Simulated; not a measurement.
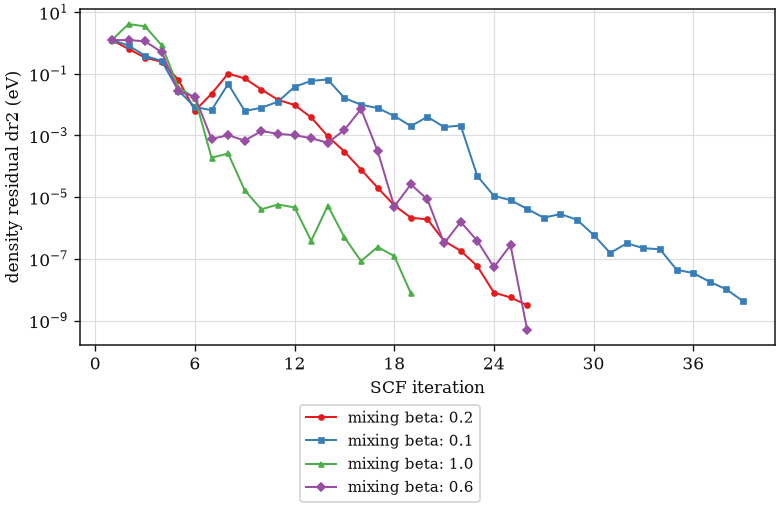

Several SCF runs on one cell, each with SCF settings of its own.
- system: Mn$_{3}$Al (Fm-3m, 4 atoms in the cell)
- method: unnamed code, DFT r2SCAN, scalar-relativistic, plane waves, PAW; cutoff 500 eV, 12×12×12 k-mesh, Gaussian smearing of 0.1 eV, collinear spins

Q: Which runs converged, and in how many iterations?

A: “mixing beta: 1.0” converged in 19 iterations. “mixing beta: 0.2” converged in 26 iterations. “mixing beta: 0.6” converged in 26 iterations. “mixing beta: 0.1” converged in 39 iterations.

Q: Which is quickest by iteration count?

A: “mixing beta: 1.0”, with 19 against 26 for the next.

The converged runs agree in energy within 1 meV per atom.

Timing: 4 timed runs behind this (r2SCAN single point; inputs of 4 atoms) took 28 to 51 s of wall time each, on one thread of Intel Xeon 6975P-C (Granite Rapids). The hosts were shared, and the program was a development build.
